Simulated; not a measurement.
System: Al2O3, space group C2/c, 10 atoms in the primitive cell.

```cif
data_structure
_symmetry_space_group_name_H-M 'P 1'
_symmetry_Int_Tables_number 1
_cell_length_a 5.2813
_cell_length_b 5.2813
_cell_length_c 5.1464
_cell_angle_alpha 110.916
_cell_angle_beta 110.916
_cell_angle_gamma 65.832
_cell_volume 118.53
loop_
_atom_site_label
_atom_site_type_symbol
_atom_site_fract_x
_atom_site_fract_y
_atom_site_fract_z
_atom_site_occupancy
Al1 Al 0.74202 0.92725 0.41896 1
Al2 Al 0.25798 0.07275 0.58104 1
Al3 Al 0.92725 0.74202 0.91896 1
Al4 Al 0.07275 0.25798 0.08104 1
O1 O 0.39269 0.18062 0.35495 1
O2 O 0.95736 0.04264 0.25000 1
O3 O 0.81938 0.60731 0.14505 1
O4 O 0.60731 0.81938 0.64505 1
O5 O 0.04264 0.95736 0.75000 1
O6 O 0.18062 0.39269 0.85495 1
```

Method: BLYP, built-in PAW, no spin polarisation, no spin-orbit coupling, 6×6×6 k mesh in the self-consistent step, 420 eV cutoff, Fermi-Dirac smearing of 0.05 eV.

What does the calculation give for the electronic structure?

There is a gap; over the k points computed it is 4.74 eV. By projected weight, the top eV of the valence band is O p almost alone.

The density of states comes from the program's own step for it, whose mesh and broadening can differ from those of the self-consistent step. The PAW data sets were made with another functional. LDA, GGA and most meta-GGA functionals understate gaps. The usual form of Al2O3 is corundum.

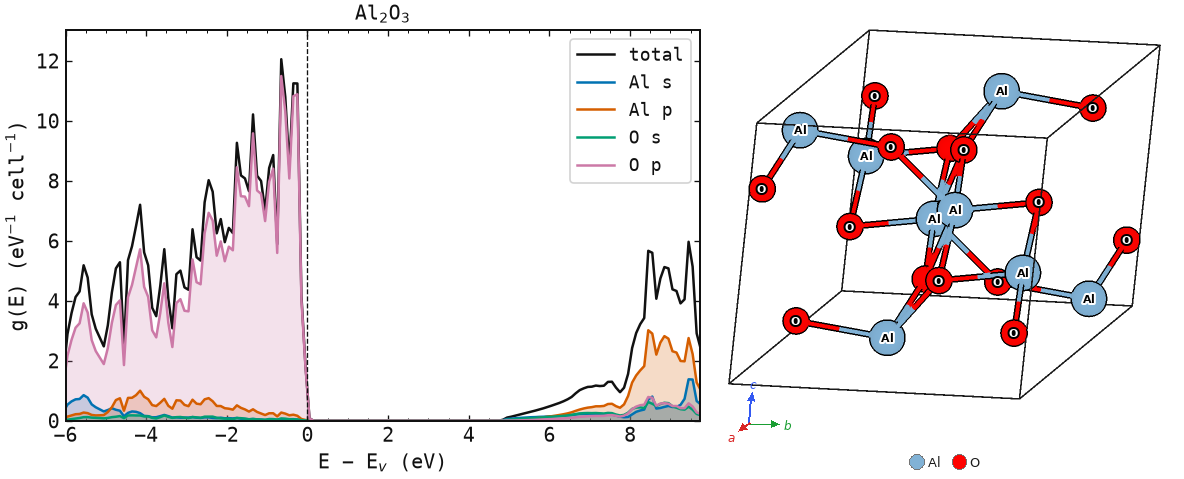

Density of states, beside the structure. Energies are counted from the top of the valence band. The partial curves are projected on Löwdin-orthogonalised atomic shells.

Cost: the run behind this (10 atoms in its input) needed 19 s (wall time) on 4 threads of Arm Neoverse V2, with a peak memory of 0.87 GiB. Command: `dft run input.yaml --threads 4 --pin off --max-ram 11264MiB --backend cpu --events-out ev --progress --plain --runs-dir out`. The host was shared, so the time is rough. The program was a development build.
